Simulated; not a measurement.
A series of calculations on WC and related structures

### Relaxation

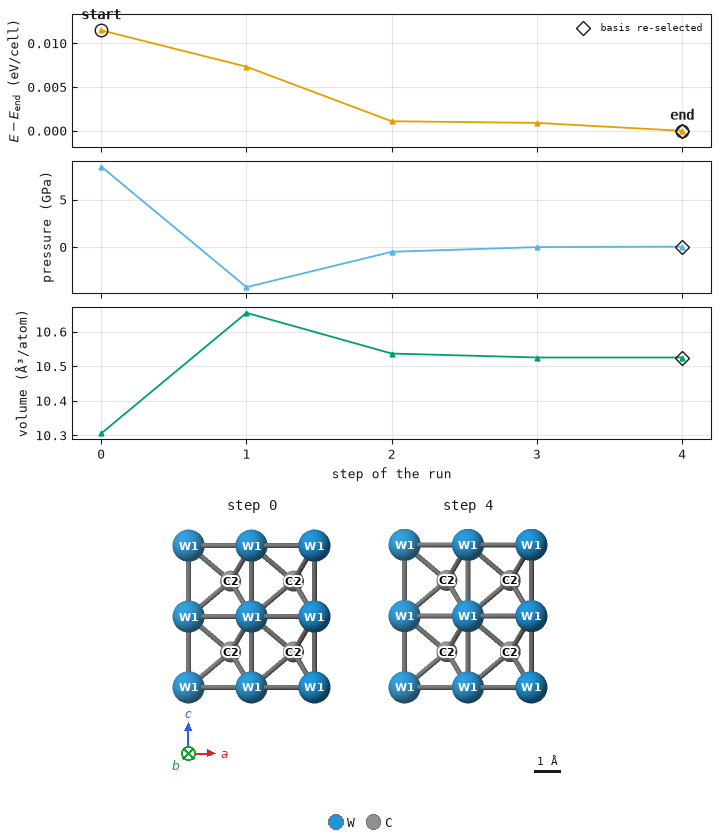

First and last geometry of a relaxation of crystalline WC (set up in P-6m2) (coarse preliminary run), with the history of the run. The picture is a ball-and-stick view of the cell of the calculation, repeated 2 × 1 × 2 with one cell outlined, seen along the b axis.

Level of theory: DFT PBE, scalar-relativistic, plane waves, PAW.

Input file:
```yaml
crystal:
  lattice:
    - [2.900501436, 0.0, 0.0]
    - [-1.450250718, 2.5119079273, 0.0]
    - [0.0, 0.0, 2.829]
  atoms:
    - { symbol: W, position: [0.0, 0.0, 0.0] }
    - { symbol: C, position: [0.6666666667, 0.3333333333, 0.5] }
basis:
  ecutwfc: 420
kpoints:
  mp_grid: { grid: [6, 6, 8] }
hamiltonian:
  xc: pbe
scf:
  occupations: { method: gaussian, width: 0.1 }
output:
  forces: true
  stress: true
  eigenvalues: true
relax:
  adjacent_minimum: "off"
  f_tol: 0.05
  max_steps: 80
  cell: { stress_tol: 0.5 }
```

Command:
```bash
dft run input.yaml --threads 1 --pin off --max-ram 2560MiB --backend cpu --events-out ev --progress --plain --runs-dir out
```

Question: Did the run converge, and what did it change?

Answer: It converged. Over 3 accepted moves (4 points after the start) the energy falls by 11.5 meV per cell of the calculation. All forces vanish by symmetry, so only the cell relaxes. The pressure goes from 8.50 to 0.05 GPa. The SCF was repeated once at an unchanged geometry on a basis and grid sized afresh for the cell, which shifted the energy by 0.9 meV per cell of the calculation at most. The atoms keep their places relative to the cell (all moves are under 0.005 Å). The volume changes by +2.1 %, with a = b 2.901 → 2.923 Å (+0.8 %), c 2.829 → 2.846 Å (+0.6 %). Among the contacts that change: W1–W1 2.901 → 2.923 Å, W1–W1 (another image) 2.829 → 2.846 Å, W1–C2 2.192 → 2.207 Å. The space group stays P-6m2 (No. 187). The run took 14 s on 1 thread of Intel(R) Xeon(R) Processor @ 2.50GHz (Skylake/Cascade Lake) (shared host), peak memory 0.31 GiB.

### Relaxation

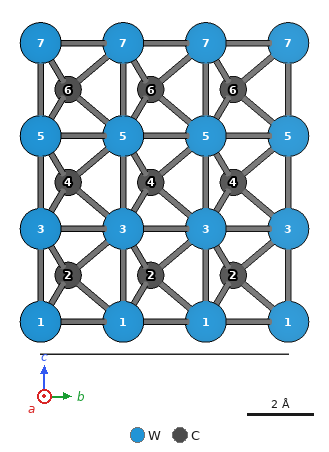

This is the input geometry for a relaxation of a slab of composition W$_{4}$C$_{3}$ (cut from the P-6m2 phase). The picture is a ball-and-stick view of the 2 × 3 repeat of the cell, outlined in the plane, without the vacuum, seen along the a axis.

Case: (0 0 1) slab, atoms relaxed. The slab is the (0 0 1) face of WC.

Level of theory: DFT PBE, scalar-relativistic, plane waves, PAW.

Input
```yaml
crystal:
  lattice:
    - [2.9217716511, 0.0, 0.0]
    - [-1.4608858255, 2.5303284739, 0.0]
    - [0.0, 0.0, 23.5412276491]
  atoms:
    - { symbol: W, position: [0.0, 0.0, 0.318590012] }
    - { symbol: C, position: [0.6666666667, 0.3333333333, 0.379060008] }
    - { symbol: W, position: [0.0, 0.0, 0.439530004] }
    - { symbol: C, position: [0.6666666667, 0.3333333333, 0.5] }
    - { symbol: W, position: [0.0, 0.0, 0.560469996] }
    - { symbol: C, position: [0.6666666667, 0.3333333333, 0.620939992] }
    - { symbol: W, position: [0.0, 0.0, 0.681409988] }
basis:
  ecutwfc: 420
kpoints:
  mp_grid: { grid: [12, 12, 1] }
hamiltonian:
  xc: pbe
scf:
  occupations: { method: gaussian, width: 0.1 }
output:
  forces: true
  eigenvalues: true
relax:
  adjacent_minimum: "off"
  f_tol: 0.02
  max_steps: 60
efield:
  axis: 3
  dipole_correction: true
  ramp_width: 0.04
```

Launched with:
```bash
dft run input.yaml --threads 1 --pin off --max-ram 2560MiB --backend cpu --events-out ev --progress --plain --runs-dir out
```

Predict the outcome.

Answer. After 4 geometry steps the energy has fallen by 67.8 meV per cell of the calculation. Largest force component: 1.1 eV/Å at the start, 0.00027 eV/Å at the end. The largest moves relative to the structure's centre, 0.046 Å, are those of W1 and W7. W1 goes along the normal (+c). By element the largest moves are W 0.046 Å, C 0.020 Å. The cell doesn't change. Some distances before and after: W1–W3 2.847 → 2.800 Å, C6–W7 2.207 → 2.166 Å, C2–W3 2.207 → 2.219 Å.

### A change

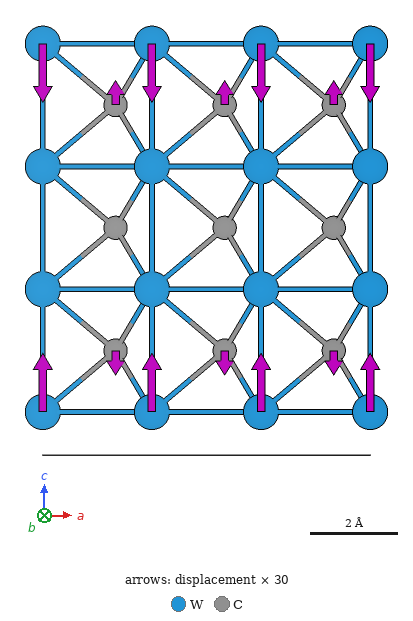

A (0 0 1) slab of WC as cut from the relaxed bulk. The purple arrows show how the atoms are displaced, magnified 30 times. Style: ball-and-stick. Shown: the 3 × 3 repeat of the cell, outlined in the plane, without the vacuum, along the b axis.

Level of theory: DFT PBE, scalar-relativistic, plane waves, PAW. Set-up: plane-wave cutoff 420 eV; occupations gaussian; smearing width 0.1 eV; no spin polarisation. The k-mesh is chosen for each cell (12×12×12, 12×12×1).

> Describe the change and its computed effect.

The atoms of the slab are relaxed at the bulk's in-plane cell. The slab isn't stoichiometric; relaxing it gains 0.074 J/m². The top spacing, between the W and C planes, goes from 1.42 to 1.36 Å (−4.6 %), the bottom one (W to C) from 1.42 to 1.36 Å (−4.6 %). The work function of the top face goes from 4.89 to 4.91 eV. The lattice vectors keep their values. The largest moves relative to the structure's centre, 0.046 Å, are those of W atoms. By element the largest moves are W 0.046 Å, C 0.020 Å. Some distances before and after: W–W 2.847 → 2.800 to 2.850 Å, C–W 2.207 → 2.166 to 2.219 Å.
